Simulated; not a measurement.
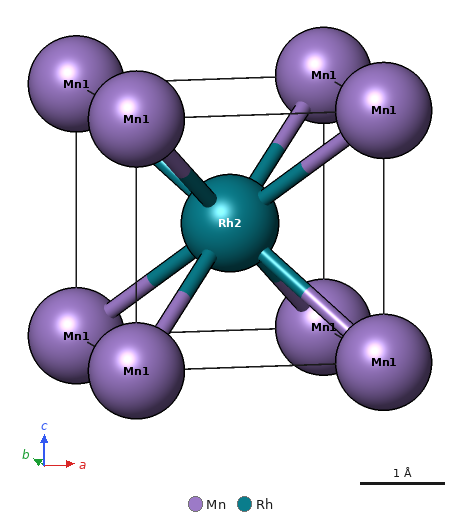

Reference structure: a crystal of MnRh (set up in Pm-3m). Style: ball-and-stick. Shown: the cell of the calculation, slightly off an axis.

Computed with DFT PBE, scalar-relativistic, plane waves, PAW. Set-up: plane-wave cutoff 420 eV; k-point mesh 14 × 14 × 14; occupations gaussian; smearing width 0.1 eV; collinear spin.

Now this is done to it. Equal strain along all axes, −6.0 %, is applied. Symmetry leaves the atoms no freedom, so this is a single point.

Input file:
```yaml
crystal:
  lattice:
    - [2.8506625649, 0.0, 0.0]
    - [0.0, 2.8506625649, 0.0]
    - [0.0, 0.0, 2.8506625649]
  atoms:
    - { symbol: Mn, position: [0.0, 0.0, 0.0], spin: 3.81 }
    - { symbol: Rh, position: [0.5, 0.5, 0.5], spin: 0.6 }
basis:
  ecutwfc: 420
kpoints:
  mp_grid: { grid: [14, 14, 14] }
hamiltonian:
  xc: pbe
scf:
  occupations: { method: gaussian, width: 0.1 }
output:
  forces: true
  stress: true
  eigenvalues: true
  populations: true
magnetization:
  spin_polarized: true
```

**What is the effect?**

The energy rises by 324 meV per atom. Pressure: 0.0 GPa before, 52.3 GPa after. All forces vanish by symmetry. The absolute magnetisation per cell goes from 4.16 to 3.90 μB (net moment 4.10 and 3.86 μB). Among the bonded contacts that change: Mn–Rh 2.626 → 2.469 Å. The space group stays Pm-3m (No. 221).

The changed structure in the same view:

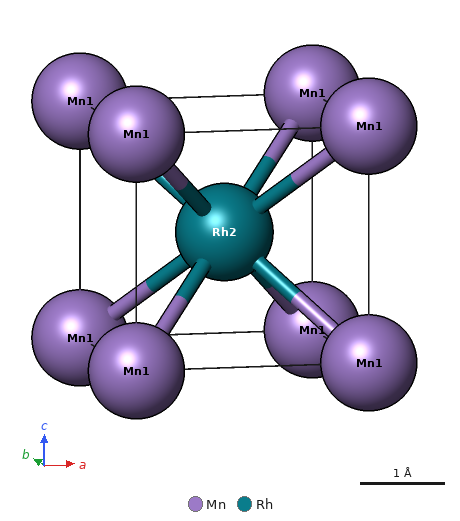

Of two of the runs behind this (PBE single point; inputs of 2 atoms), the shorter took 13 s of wall time and the longer 19 s, on one thread (processor not recorded). The program was a development build.
